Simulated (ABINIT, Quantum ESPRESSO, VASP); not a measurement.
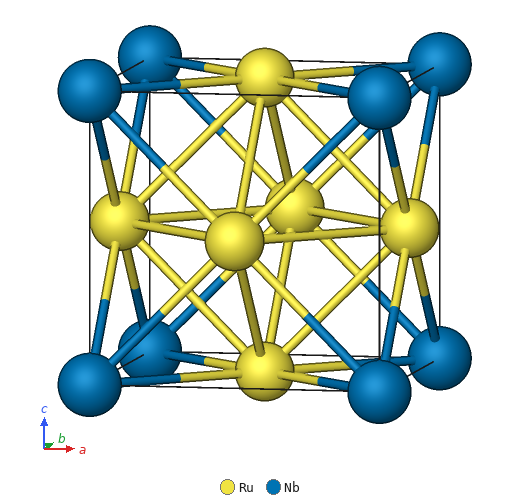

NbRu₃, Cu₃Au (L1₂) type, space group Pm-3m (No. 221), a = 3.885 Å, b = 3.885 Å, c = 3.885 Å, α = 90.00°, β = 90.00°, γ = 90.00° (14.66 Å³/atom). An orthographic ball-and-stick view of the structure, slightly off an axis. Lines trace the edges of the conventional unit cell. The cell is a structure listed in the Materials Project. It needn't be the stable form of this composition.

The cell was scaled uniformly, at fixed shape and fractional positions, in three programs or potential sets. Alike in all runs: functional PBE; k mesh 7 × 7 × 7 on the run's cell of 4 atoms; occupations fermi-dirac, width 0.05 eV; no spin polarisation; no spin-orbit coupling.

Energies from ABINIT (JTH PAW PBE v2.0):

```tsv
volume (Å³/atom)	E − E(lowest point) (meV/atom)
13.781	60.11
14.074	28.08
14.367	8.51
14.661	0.00
14.954	1.50
15.247	12.17
15.540	30.86
```

### Fit a third-order Birch-Murnaghan equation of state to these points.

V0 = 14.76 Å³/atom (a0 = 3.894 Å), B0 = 266 GPa and B0′ = 4.3. V0 lies 0.7 % above the volume of the cell as given.

The same fit in all programs:

```tsv
program	V0 (Å³/atom)	a0 (Å)	B0 (GPa)	B0′
ABINIT (JTH PAW PBE v2.0)	14.76	3.894	266	4.3
Quantum ESPRESSO (SSSP 1.3 efficiency)	?	?	?	?
VASP (PBE potentials, release 64 Ru_pv, Nb_sv)	14.76	3.894	268	4.6
```

### Estimate the row of Quantum ESPRESSO (SSSP 1.3 efficiency).

V0 = 14.76 Å³/atom, a0 = 3.894 Å, B0 = 268 GPa and B0′ = 4.5. The other rows span 14.76 to 14.76 Å³/atom and 266 to 268 GPa.

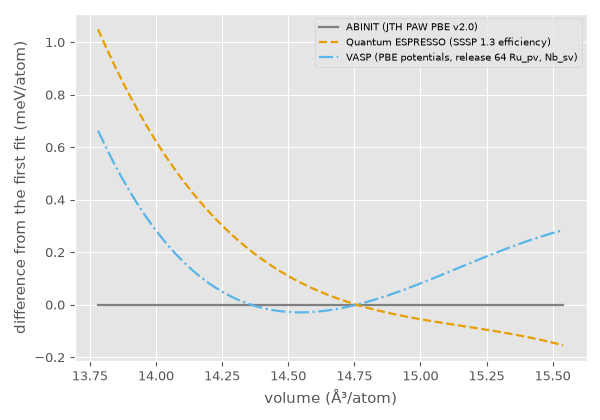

Each fitted curve, counted from its own minimum, less that of ABINIT (JTH PAW PBE v2.0). With one functional throughout, the spread comes from potentials, basis sets and numerical settings; B0′ is uncertain by a few tenths over so narrow a range.

Wall-clock times with 4 atoms in the input: PBE equation of state in Quantum ESPRESSO, 5 min on one thread of Arm Neoverse V2. The hosts were shared, so the times are rough. The version of Quantum ESPRESSO was 7.5.
